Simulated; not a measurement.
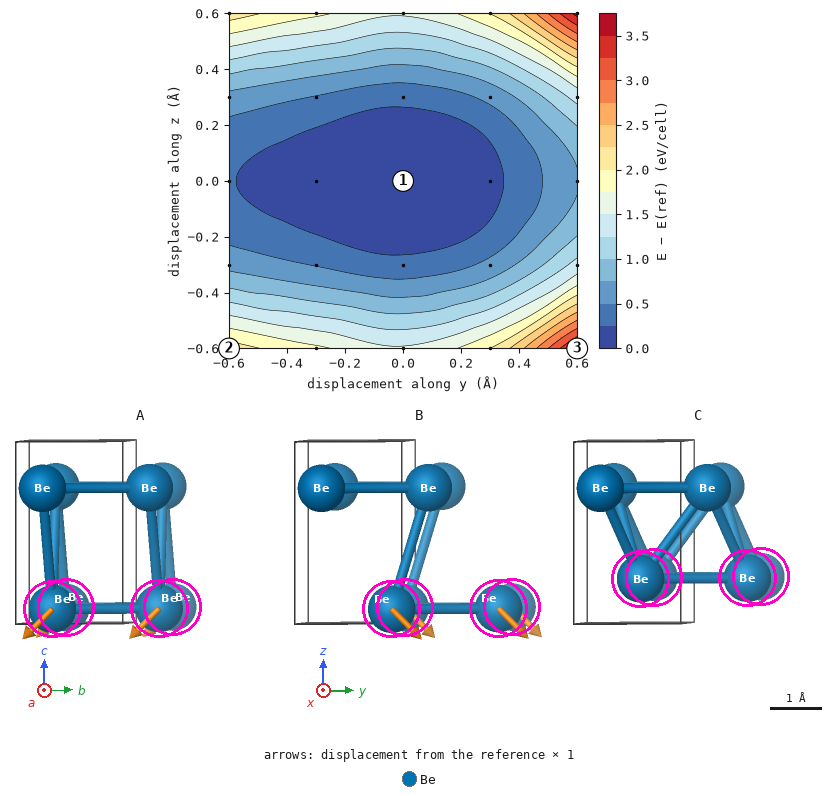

Energy scan for crystalline Be (P6_3/mmc), in which a Be atom (one in each cell of 2 atoms) is moved over the plane of the Cartesian directions y and z, all else fixed. The map is interpolated between the computed points (dots). The frames are shuffled; each belongs to one numbered point. The picture is a ball-and-stick view of the cell of the calculation, repeated 2 × 2 × 1 with one cell outlined, seen nearly along the normal of the scanned plane. The ringed atoms are those of the scanned coordinates. Orange arrows: displacements from the reference.

The calculation used an electronic-structure code, DFT PBEsol, scalar-relativistic, plane waves, PAW. Set-up: plane-wave cutoff 420 eV; k-point mesh 24 × 24 × 14; occupations gaussian; smearing width 0.15 eV; no spin polarisation. Energies (free energies at the smearing named) are counted from the cell as listed in its source, which wasn't relaxed.

Q: Which frame belongs to which numbered point?

A: Point 1 is frame C, at (0.00, 0.00) and 0.00 eV/cell; 2 is frame A, at (−0.60, −0.60) and 2.12 eV/cell; 3 is frame B, at (0.60, −0.60) and 3.59 eV/cell. In pairs of (displacement along y (Å); displacement along z (Å)): the lowest computed point lies at (0.00, 0.00) (0.00 eV/cell), the highest at (0.60, −0.60), (0.60, 0.60) (3.59 eV/cell).  Over the ranges scanned the energy rises more along the second axis, the displacement along z.

Cost: 15 of the runs behind this (PBEsol single point; inputs of 2 atoms) took 4.5 to 15 s of wall time each (median 15 s), on one thread of Arm Neoverse V1. Launch command: `dft run input.yaml --threads 1 --pin off --max-ram 2560MiB --backend cpu --events-out ev --progress --plain --runs-dir out`. The hosts were shared, and the program was a development build.
